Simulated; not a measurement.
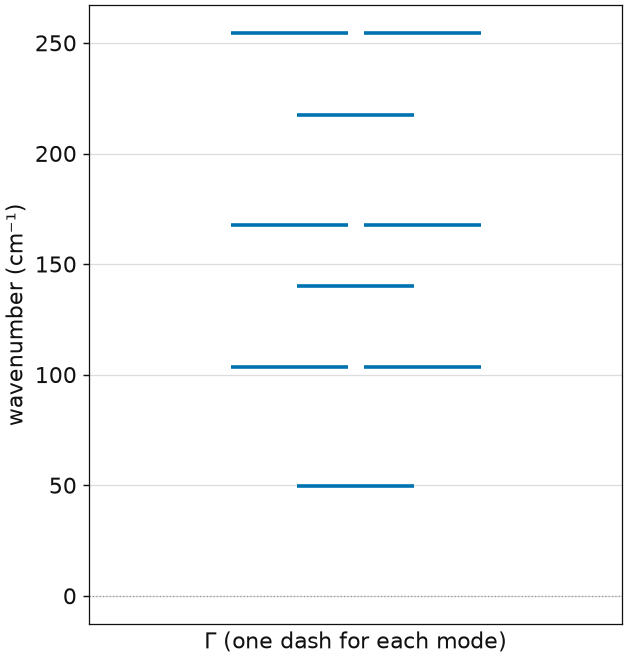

Plotted: zone-centre optical phonon frequencies (the three acoustic modes are left out).

Method: harmonic phonon frequencies at the zone centre with atoms at rest in the given cell, without the long-range term of polar modes, the three translations left out, imaginary frequencies are negative; plane waves with PAW datasets, Γ-centred k mesh. Level: LDA, no spin polarisation.

### For which of these solids was it computed?
A. TiH₂, Fm-3m (No. 225), 6.7 Å³/atom
B. ZrPt₃, Pm-3m (No. 221), 15.3 Å³/atom
C. ZrGa₃, I4/mmm (No. 139), 16.4 Å³/atom

C, ZrGa₃: modes from 49.6 to 254.4 cm⁻¹. The others give: ZrPt₃, modes from 125.5 to 193.2 cm⁻¹; TiH₂, modes from 1217.7 to 1366.3 cm⁻¹.

For TiH₂, limits of the calculation: metal sensitive to the k mesh.

For ZrGa₃, limits of the calculation: metal sensitive to the k mesh.

For ZrPt₃, limits of the calculation: metal sensitive to the k mesh.

Of two of the runs behind this (LDA phonon), the shorter took 73 s of wall time and the longer 3.3 min, on one thread of Arm Neoverse V2. The hosts were shared with other jobs. The program was a development build.
